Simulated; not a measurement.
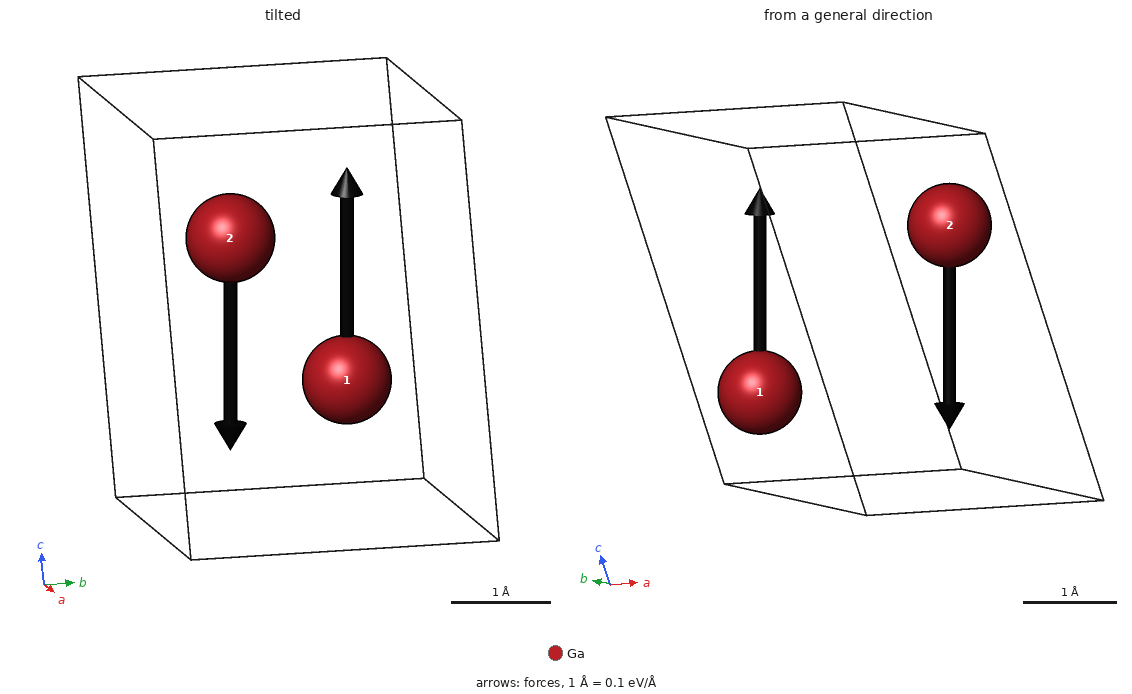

The image is a spheres-only drawing of a crystal, viewed slightly off an axis and from a general direction. The box is the cell (the run's own, in a reduced setting); atoms on or close to its faces, edges and corners are drawn wherever they repeat. The arrows are the computed forces on the atoms.

System: Ga. Computational set-up: unnamed code, DFT PBEsol, scalar-relativistic, plane waves, PAW, wavefunction cutoff 420 eV, k-points about 0.13 Å⁻¹ apart, Gaussian smearing of 0.15 eV, no spin polarisation.

> Are the forces small enough to call this converged?

No. The atoms still feel forces of up to about 0.18 eV/Å, above a usual threshold of 0.01 to 0.03 eV/Å.

> Which atom has the biggest force on it?

Ga1 and Ga2, about 0.18 eV/Å.

Origin of the cell: a measured structure from the Crystallography Open Database. The cell was then strained or its atoms displaced on purpose. It was the input of a calculation with the program.

Run time: the PBEsol single point behind this (2 atoms in its input) took 39 s of wall time on one thread of Arm Neoverse V1, with a peak memory of 0.66 GiB. The host was shared, so the time is rough. The program was a development build.
